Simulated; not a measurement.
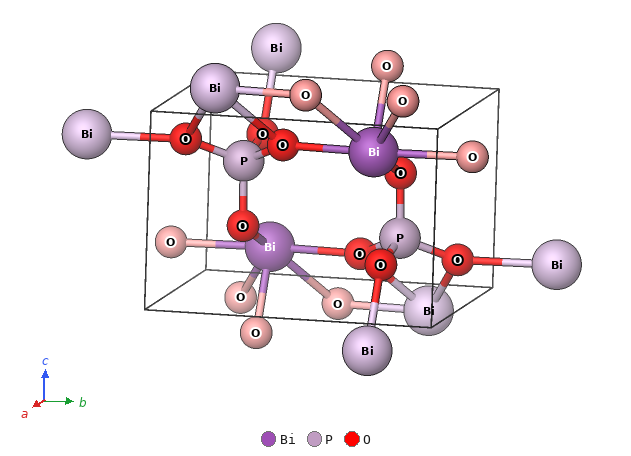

Crystal structure, ball-and-stick style, seen slightly off an axis. The simulation cell is drawn as a box. Atoms outside the box are added where they are bonded to one inside, in fainter colours.

```yaml
crystal:
  lattice:
    - [4.95962, 0.00000, 0.00000]
    - [0.00000, 7.18166, 0.00000]
    - [-0.52459, 0.00000, 4.74940]
  atoms:
    - { symbol: Bi, position: [0.14240, 0.25000, 0.16710] }
    - { symbol: Bi, position: [0.85760, 0.75000, 0.83290] }
    - { symbol: P, position: [0.37330, 0.75000, 0.30270] }
    - { symbol: P, position: [0.62670, 0.25000, 0.69730] }
    - { symbol: O, position: [0.67610, 0.75000, 0.22910] }
    - { symbol: O, position: [0.32390, 0.25000, 0.77090] }
    - { symbol: O, position: [0.60130, 0.25000, 0.36550] }
    - { symbol: O, position: [0.39870, 0.75000, 0.63450] }
    - { symbol: O, position: [0.21020, 0.58020, 0.17500] }
    - { symbol: O, position: [0.78980, 0.08020, 0.82500] }
    - { symbol: O, position: [0.78980, 0.41980, 0.82500] }
    - { symbol: O, position: [0.21020, 0.91980, 0.17500] }
```

Calculation details: DFT, PAW plane waves, LDA; E_cut = 420 eV, k-point mesh 5×4×6, Gaussian smearing of 0.12 eV, no spin polarisation.

What does a Bader analysis give?

Answer. Bi +2.03 e; P +3.66 e; O -1.44 to -1.40 e.

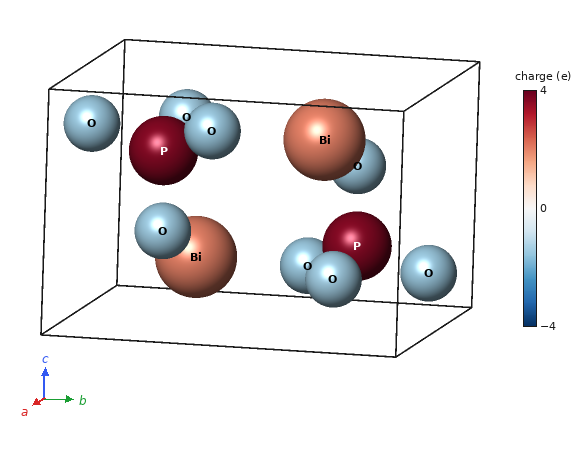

The atoms coloured by those charges.

About the cell: it is an entry, possibly a prediction, of the Crystallography Open Database, scaled to 104.9 % of the listed volume, and it is unrelaxed. A calculation with the program used it as input.

At this level of theory the cell isn't at rest (stretched, at -9 GPa and force components up to 1.4 eV/Å), so its distances can differ from those at equilibrium, the more so the softer the solid.

Time and hardware: the run behind this (12 atoms in its input) needed 3.1 min of wall time on one thread (processor not recorded). The program was a development build.
